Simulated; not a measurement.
## Run report: MoTe2, single-point calculation (part 1 of 3)

The run: single-point calculation of MoTe2 (P6₃/mmc, 6 atoms in the cell). Method and program: DFT PBEsol+U, scalar-relativistic, plane waves, PAW, Ueff = 7 eV on Mo atom 5 d; Ueff = 7 eV on Mo atom 6 d, spin-polarised.

The structure derives from an entry of the Crystallography Open Database. It belongs to a series of runs on one base structure; here: random orbitals: random, high filling. Figures and captions count atoms from 1; the log counts them from 0 in places.

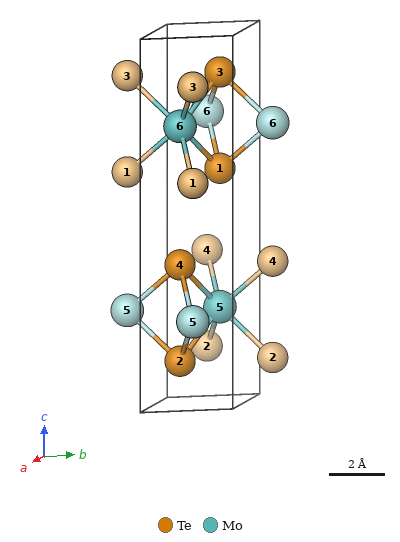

*The input geometry (ball-and-stick view of the cell of the calculation, seen slightly off an axis; neighbours outside the cell are drawn fainter; atoms are numbered from 1 in the order of the input).*

Near neighbours in the crystal (not all of them lie inside the picture): Te has 3 Mo at 2.72 Å; Mo has 6 Te at 2.72 Å.

### Results in brief

```tsv
quantity	value
outcome	converged
space group (tolerance 0.01 Å)	P6₃/mmc (194)
electrons treated	92
free energy	−37387.8914 eV
Fermi energy	12.540 eV
gap on the k-point mesh	none (metallic)
net moment of the cell	4.72 μB
integrated absolute moment	7.86 μB
pressure	14.62 GPa
largest force (length of the vector)	1.834 eV/Å
hardware	4 threads of Arm Neoverse V1, 24 GiB of memory available, shared host
wall time	83 s (CPU time 5.4 min)
peak memory	0.88 GiB
```

The program warns: the typed occupations were not kept; the occupation matrices lower the symmetry. The cell is under a pressure of 14.6 GPa at this level, so it is not at its volume of zero pressure.

### The input
```yaml
crystal:
  lattice:
    - [3.51819974, 0.0, 0.0]
    - [-1.75909987, 3.04685035, 0.0]
    - [0.0, 0.0, 13.97359995]
  atoms:
    - { symbol: Te, position: [0.3333333333, 0.6666666667, 0.621] }
    - { symbol: Te, position: [0.6666666667, 0.3333333333, 0.121] }
    - { symbol: Te, position: [0.3333333333, 0.6666666667, 0.879] }
    - { symbol: Te, position: [0.6666666667, 0.3333333333, 0.379] }
    - { symbol: Mo, position: [0.3333333333, 0.6666666667, 0.25], spin: 2.0 }
    - { symbol: Mo, position: [0.6666666667, 0.3333333333, 0.75], spin: 2.0 }
basis:
  ecutwfc: 420
  ecutrho_ratio: 4
kpoints:
  mp_grid: { grid: [6, 6, 2] }
hamiltonian:
  xc: pbesol
  hubbard:
    sites:
      - { site: 4, l: d, u_eff: 7.0, starting_ns: [{ spin: up, occupation_matrix: s4up }, { spin: down, occupation_matrix: s4down }] }
      - { site: 5, l: d, u_eff: 7.0, starting_ns: [{ spin: up, occupation_matrix: s5up }, { spin: down, occupation_matrix: s5down }] }
    occupation_matrices:
      s4up:
        matrix:
          - [0.85167, -0.00547, 0.0265, -0.21967, -0.22232]
          - [-0.00547, 0.04892, -0.14831, -0.05543, 0.03929]
          - [0.0265, -0.14831, 0.78044, 0.28465, -0.20106]
          - [-0.21967, -0.05543, 0.28465, 0.19, -0.01576]
          - [-0.22232, 0.03929, -0.20106, -0.01576, 0.12897]
      s4down:
        matrix:
          - [0.02, 0.0, 0.0, 0.0, 0.0]
          - [0.0, 0.02, 0.0, 0.0, 0.0]
          - [0.0, 0.0, 0.02, 0.0, 0.0]
          - [0.0, 0.0, 0.0, 0.02, 0.0]
          - [0.0, 0.0, 0.0, 0.0, 0.02]
      s5up:
        matrix:
          - [0.82952, 0.05674, -0.05989, 0.27486, 0.17709]
          - [0.05674, 0.22291, -0.32387, -0.16532, 0.12706]
          - [-0.05989, -0.32387, 0.53814, 0.27629, -0.19735]
          - [0.27486, -0.16532, 0.27629, 0.28461, -0.04626]
          - [0.17709, 0.12706, -0.19735, -0.04626, 0.12482]
      s5down:
        matrix:
          - [0.02, 0.0, 0.0, 0.0, 0.0]
          - [0.0, 0.02, 0.0, 0.0, 0.0]
          - [0.0, 0.0, 0.02, 0.0, 0.0]
          - [0.0, 0.0, 0.0, 0.02, 0.0]
          - [0.0, 0.0, 0.0, 0.0, 0.02]
    ns_hold: { iters: 12 }
scf:
  occupations: { method: gaussian, width: 0.05 }
  lower_state_search: "off"
  max_iter: 150
output:
  forces: true
  stress: true
  eigenvalues: true
  populations: true
  hubbard: { sites: [{ site: 4, l: d }, { site: 5, l: d }] }
  write_density: true
  write_potential: true
  elf: true
  volumetric_format: npy
magnetization:
  spin_polarized: true
```

Command:
```bash
dft run input.yaml --threads 4 --pin off --max-ram 6144MiB --backend cpu --events-out ev --progress --plain --runs-dir out
```

### What the program printed
```
Warning: crystal.symmetry: narrowed to the stabiliser of the occupation matrices — unitary ops 24 → 1; lowered by the specified shells (site 4, l: d), (site 5, l: d); largest admitted image defect 4.4e-16, smallest excluded 4.2e-1 — at a splitting's scale: the group the occupation matrices' own texture admits
Te: projections on atomic orbitals take those of the free atom [Kr] 4d10 5s2 5p4, of charge +0.00 (hamiltonian.pseudopotentials.projection_atoms); the dataset's partial waves leave at most 7.8e-6 of an orbital's norm unspanned inside its sphere
Mo: projections on atomic orbitals take those of the free atom [Ar 3d10] 4s2 4p6 4d5 5s1, of charge +0.00 (hamiltonian.pseudopotentials.projection_atoms); the dataset's partial waves leave at most 6.0e-6 of an orbital's norm unspanned inside its sphere
Engine: dft, aarch64-unknown-linux-gnu
Pseudopotentials: kind: paw
Pseudopotential: Te, paw, valence charge 16, recommended cutoff 420 eV (normal), Te.paw
Pseudopotential: Mo, paw, valence charge 14, recommended cutoff 420 eV (normal), Mo.paw
Functional definition: PBEsol
  exchange = pbesol_x
  correlation = pbesol_c
Crystal: 6 atoms, lattice volume = 149.789 Å³
Basis set: ecut = 420 eV, 2909 PW (Γ), exchange–correlation on 48×48×192 points (8 copies of the dense FFT grid, shifted against one another)
Bands: 58, of which v1, the nominal top of the filled ones, is band 46 counted from 1 (45 counted from 0)
Symmetry: 1 space group operations
k-points: 40 of 72 (time reversal used)
Non-local potential: Te, projectors of the file, l = 0: 2, l = 1: 2, l = 2: 2, l = 3: 2
Non-local potential: Mo, projectors of the file, l = 0: 3, l = 1: 2, l = 2: 2, l = 3: 1
PAW form: soft (Blöchl's): semilocal exchange-correlation on the pseudo side does not see the compensation charge
PAW frozen core: Te, regenerated for the run's functional, and the local potential with it (the file was generated under x = pbe(κ = 0.804, μ = 0.2195149727645171), c = pbe(β = 0.06672455060314922))
PAW frozen core: Mo, regenerated for the run's functional, and the local potential with it (the file was generated under x = pbe(κ = 0.804, μ = 0.2195149727645171), c = pbe(β = 0.06672455060314922))
PAW one-centre angular grid: Te, 590 points (default); XC on 64 Gauss nodes
PAW one-centre angular grid: Mo, 590 points (default); XC on 64 Gauss nodes
Initial density: superposition of atomic densities (chi_scale 0.1, normalization cell)
Starting moments: Σ|m| = 4 μB on 2 of 6 sites
Initial wavefunctions: pseudopotential atomic-orbital guess
Functional: x = pbesol(κ = 0.804, μ = 0.12345679012345678), c = pbesol(β = 0.046)
```
